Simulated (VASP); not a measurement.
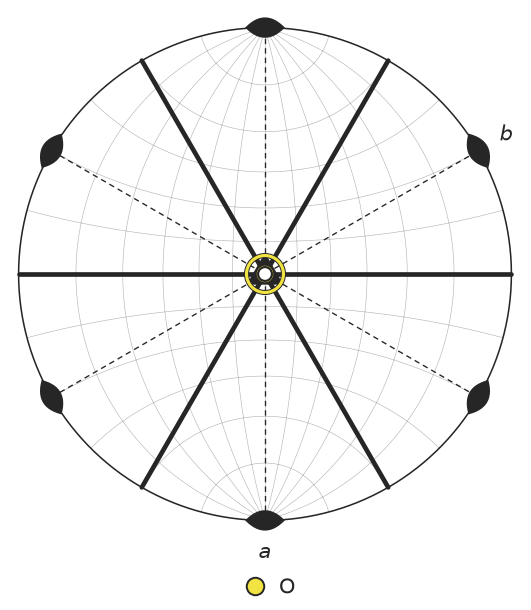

Crystal: FeAgO2, an entry of the Crystallography Open Database, as set up for an electronic-structure calculation. Directions from one silver atom at (0, 0, 0) to its bonded neighbours, in stereographic projection down c (filled: above the plane of the page or in it, open: below). Symmetry computed with spglib at a tolerance of 0.002 Å; standard conventional cell.

Neighbours are counted up to 2.57 Å for O; other elements are left out. The symmetry elements of the site are drawn in: heavy lines are mirror planes (a heavy rim: a mirror in the plane of the page); lens, triangle, square and hexagon are 2-, 3-, 4- and 6-fold axes, a lens in an open square is −4, a triangle in an open hexagon −6; thin dashed diameters join the ends of axes that lie in the page; a small open circle marks inversion.

```
CELL_PARAMETERS angstrom
3.03910 0.00000 0.00000
-1.51955 2.63194 0.00000
0.00000 0.00000 18.59000
ATOMIC_POSITIONS crystal
Ag 0.00000 0.00000 0.00000
Fe 0.33333 0.66667 0.16667
O 0.66667 0.33333 0.22213
O 0.00000 0.00000 0.11120
Ag 0.66667 0.33333 0.33333
Fe 0.00000 0.00000 0.50000
O 0.33333 0.66667 0.55547
O 0.66667 0.33333 0.44453
Ag 0.33333 0.66667 0.66667
Fe 0.66667 0.33333 0.83333
O 0.00000 0.00000 0.88880
O 0.33333 0.66667 0.77787
```

**How many neighbours are there, and at what angles?**

2: 2 O at 2.07 Å. Angles between bonds: 180° (1×).

**What is the site's symmetry in the crystal?**

Point group -3m (D3d), order 12: one threefold axis, three twofold axes, three mirror planes, an inversion centre. In R-3m (No. 166, hexagonal axes) this is Wyckoff position 3a.

Timing: the PBE single point behind this (4 atoms in its input) took 18 min of wall time on one MPI rank of Intel Xeon Platinum 8488C (Sapphire Rapids). Command: `mpirun -np 1 vasp_std > vasp.out`. The host was shared, so the time is rough.
